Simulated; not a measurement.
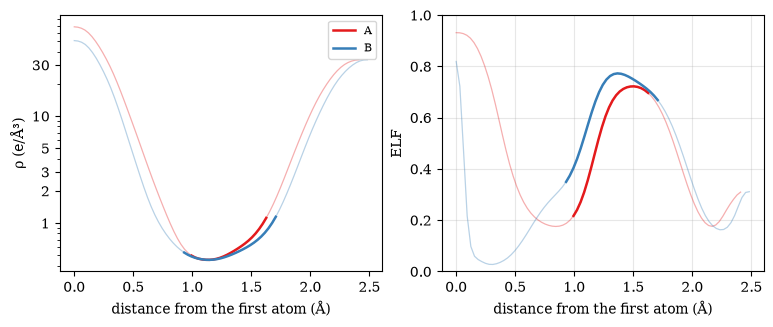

Ga₁₅CuAs₁₆ (cell with a defect). Valence pseudo-density and ELF along straight lines between neighbouring atoms. Thin, pale parts lie inside the atomic spheres.

Spin-polarised.

The calculation used an electronic-structure code, DFT PBE, scalar-relativistic, plane waves, PAW.

The density is the valence pseudo-density of a PAW calculation; it isn't the true density close to the nuclei.

Input

```
crystal:
  lattice:
    - [-5.7453846371, 5.7453846371, -5.7453846371]
    - [5.7453846371, -5.7453846371, -5.7453846371]
    - [-5.7453846371, -5.7453846371, 5.7453846371]
  atoms:
    - { symbol: Cu, position: [-0.0071251109, 0.2501892439, 0.7453908832], spin: 2.0 }
    - { symbol: Ga, position: [0.75, 0.25, 1.0] }
    - { symbol: Ga, position: [0.5, 0.25, 0.25] }
    - { symbol: Ga, position: [0.25, 0.0, 0.75] }
    - { symbol: Ga, position: [0.25, 0.25, 0.5] }
    - { symbol: Ga, position: [1.0, 1.0, 1.0] }
    - { symbol: Ga, position: [0.75, 0.0, 0.25] }
    - { symbol: Ga, position: [0.5, 0.75, 0.75] }
    - { symbol: Ga, position: [0.5, 0.0, 0.5] }
    - { symbol: Ga, position: [0.25, 0.75, 1.0] }
    - { symbol: Ga, position: [0.0, 0.75, 0.25] }
    - { symbol: Ga, position: [0.75, 0.5, 0.75] }
    - { symbol: Ga, position: [0.75, 0.75, 0.5] }
    - { symbol: Ga, position: [0.5, 0.5, 1.0] }
    - { symbol: Ga, position: [0.25, 0.5, 0.25] }
    - { symbol: Ga, position: [0.0, 0.5, 0.5] }
    - { symbol: As, position: [-0.0090885631, 0.4980719203, 0.7469023672] }
    - { symbol: As, position: [0.75, 0.5, 0.0] }
    - { symbol: As, position: [0.5, 0.5, 0.25] }
    - { symbol: As, position: [0.255381002, 0.2585980378, 0.7559570413] }
    - { symbol: As, position: [0.25, 0.5, 0.5] }
    - { symbol: As, position: [0.0006852084, 0.2505299745, 0.0038277963] }
    - { symbol: As, position: [0.75, 0.25, 0.25] }
    - { symbol: As, position: [0.5, 0.0, 0.75] }
    - { symbol: As, position: [0.5, 0.25, 0.5] }
    - { symbol: As, position: [0.25, 0.0, 0.0] }
    - { symbol: As, position: [0.0, 0.0, 0.25] }
    - { symbol: As, position: [0.75, 0.75, 0.75] }
    - { symbol: As, position: [0.7534408522, -0.0005417552, 0.4928585419] }
    - { symbol: As, position: [0.5, 0.75, 0.0] }
    - { symbol: As, position: [0.25, 0.75, 0.25] }
    - { symbol: As, position: [0.0, 0.75, 0.5] }
  host:
    lattice:
      - [0.0, 2.8726923185, 2.8726923185]
      - [2.8726923185, 0.0, 2.8726923185]
      - [2.8726923185, 2.8726923185, 0.0]
    atoms:
      - { symbol: Ga, position: [0.0, 0.0, 0.0] }
      - { symbol: As, position: [0.25, 0.25, 0.25] }
basis:
  ecutwfc: 420
  xc_grid: 2
kpoints:
  mp_grid: { grid: [2, 2, 2], shift: [0.5, 0.5, 0.5] }
hamiltonian:
  xc: pbe
scf:
  occupations: { method: gaussian, width: 0.02 }
output:
  forces: true
  stress: false
  eigenvalues: true
  populations: true
  charged_corrections: { defect_position: [0.0, 0.25, 0.75] }
  write_density: true
  write_potential: true
  elf: true
  volumetric_format: npy
magnetization:
  spin_polarized: true
relax:
  adjacent_minimum: "off"
  f_tol: 0.025
  max_steps: 60
```

Launched as:

```sh
dft run input.yaml --threads 8 --pin off --max-ram 22528MiB --backend cpu --events-out ev --progress --plain --runs-dir out
```

The fields are those of the relaxed geometry.

> Which curve belongs to which contact (Cu–As and Ga–As)? The first atom named is at distance zero.

Curve A: Cu–As (2.41 Å): ρ is about 0.46 e/Å³ halfway; the ELF is about 0.50 at the midpoint. Curve B: Ga–As (2.48 Å): ρ at the midpoint is about 0.47 e/Å³; the ELF peaks at about 0.75 between the atoms.

Run time: a run of the PBE relaxation behind this (32 atoms in its input) needed 6.3 min of wall time on 8 threads of Arm Neoverse V2, with a peak memory of 7.1 GiB. The machine was shared with other jobs. The program was a development build.
